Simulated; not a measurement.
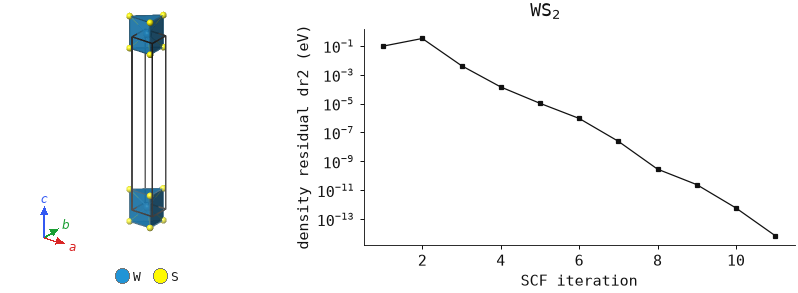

Beside the plot: the structure in its conventional cell.

The plot shows the SCF iterations of a calculation: density residual dr2. The starting density is a sum of atomic densities corrected by a trained network.

WS₂ (3 atoms in the cell), run with an electronic-structure code.

```
crystal:
  lattice:
    - [3.2244206304, 0.0, 0.0]
    - [-1.6122103152, 2.7924301784, 0.0]
    - [0.0, 0.0, 16.9534210846]
  atoms:
    - { symbol: W, position: [0.3333333333, 0.6666666667, 0.0] }
    - { symbol: S, position: [0.6666666667, 0.3333333333, 0.9075761491] }
    - { symbol: S, position: [0.6666666667, 0.3333333333, 0.0924238509] }
basis:
  ecutwfc: 420
kpoints:
  mp_grid: { grid: [12, 12, 2] }
hamiltonian:
  xc: pbesol
scf:
  occupations: { method: gaussian, width: 0.05 }
  convergence: { dr2_threshold: 1.0e-14 }
  max_iter: 80
output:
  forces: true
  eigenvalues: true
  stress: true
```

Launched with:
```bash
dft run input.yaml --threads 2 --pin off --max-ram 5120MiB --backend cpu --events-out ev --progress --plain --runs-dir out
```

### How did this run end?

Converged, in 11 iterations. The residual comes down, with one marked jump up, by a factor of about 3, at step 2.

### Read the residual at the first and at the last step drawn.

It starts near 0.1 and ends near 7 × 10⁻¹⁵ eV.

### Is anything amiss with this input?

The input holds an odd setting (a threshold meant to be out of reach), but it does no harm here: the energy lies within 1 meV per atom of a run with usual settings.

Cost: of two timed runs behind this (inputs of 3 atoms), the shorter needed 4.4 s of wall time and the longer 5.8 s, on 2 threads of Arm Neoverse V1. Of these: PBEsol single point, 4.4 s. The hosts were shared, so the times are rough. The program was a development build.
